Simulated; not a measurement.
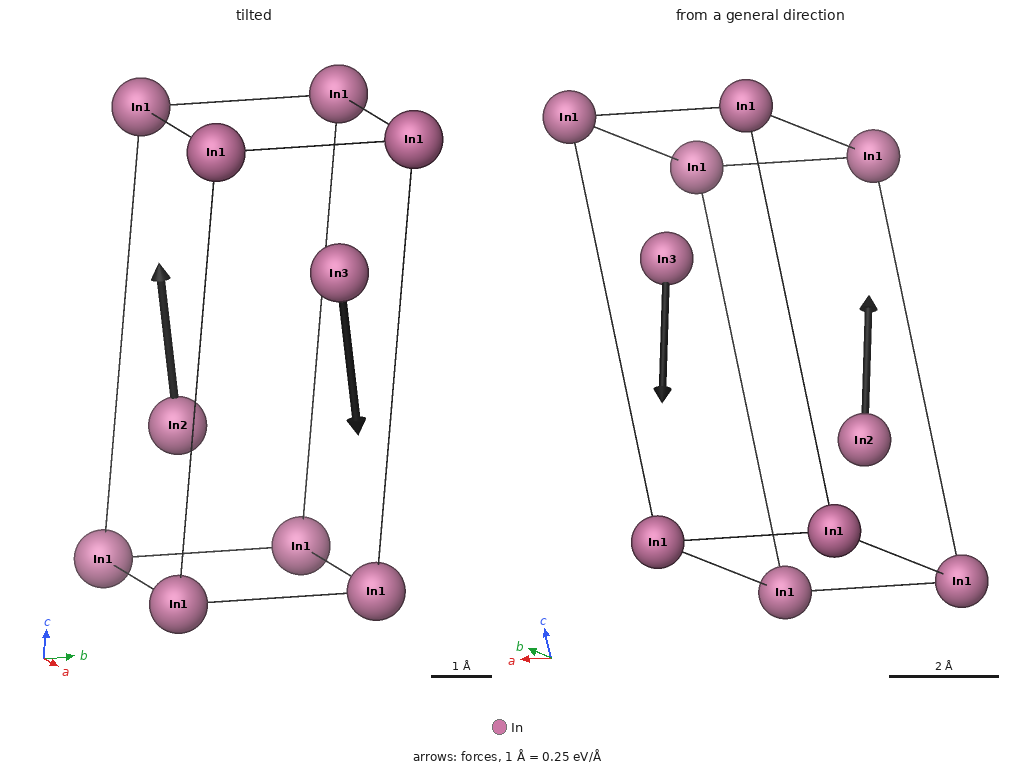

An orthographic spheres-only view of the structure, slightly off an axis and from a general direction. The wireframe shows the cell (the run's own, in a reduced setting). The arrows are the computed forces on the atoms.

System: In. Electronic-structure method: DFT PBE, scalar-relativistic, plane waves, PAW. Parameters: wavefunction cutoff 420 eV, k-points about 0.14 Å⁻¹ apart, Gaussian smearing of 0.1 eV, no spin polarisation.

**Is the structure at rest?**

No. The atoms still feel forces of up to about 0.6 eV/Å, far above a usual threshold of 0.01 to 0.03 eV/Å.

**Find the atom with the largest force.**

In2 and In3, about 0.6 eV/Å.

Provenance: a structure listed in the Materials Project. The cell was then strained or its atoms displaced on purpose. It went into a calculation with the program.

Cost: the PBE single point behind this (3 atoms in its input) took 97 s of wall time on one thread (processor not recorded). Command: `dft run input.yaml --threads 1 --pin off --max-ram 1331MiB --backend cpu --events-out ev --progress --plain --runs-dir out`. The program was a development build.
